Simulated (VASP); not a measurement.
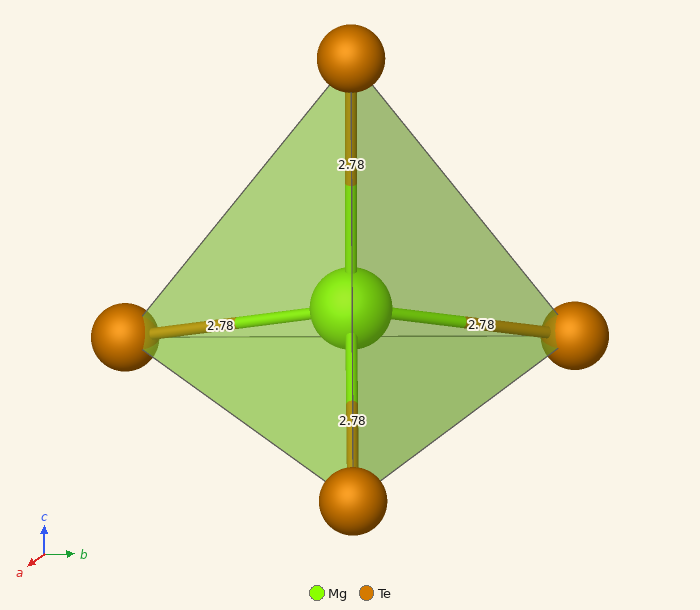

Coordination of Mg in MgTe (P6_3mc); bond lengths in Å. Continuous shape measures are computed against ideal polyhedra (0 is ideal; above about 3 the distortion is strong). Origin: the geometry relaxed with VASP, VASP Kohn-Sham DFT of a periodic cell, BLYP with D4, VASP PAW PBE potentials, recommended.

### What geometry does the central atom have?

MgTe4: an essentially ideal tetrahedron (coordination number 4, S = 0.00; next best see-saw, S = 9.8).

### Does the central atom sit at the centroid of its ligands?

Yes, to within 0.01 Å; the site symmetry is 3m.

The BLYP+D4 cell relaxation behind this (4 atoms in its input) took 4.6 min of wall time on one MPI rank of AMD EPYC 9R45 (Zen 5). Command: `mpirun -np 1 vasp_std > vasp.out`. The host was shared with other jobs.
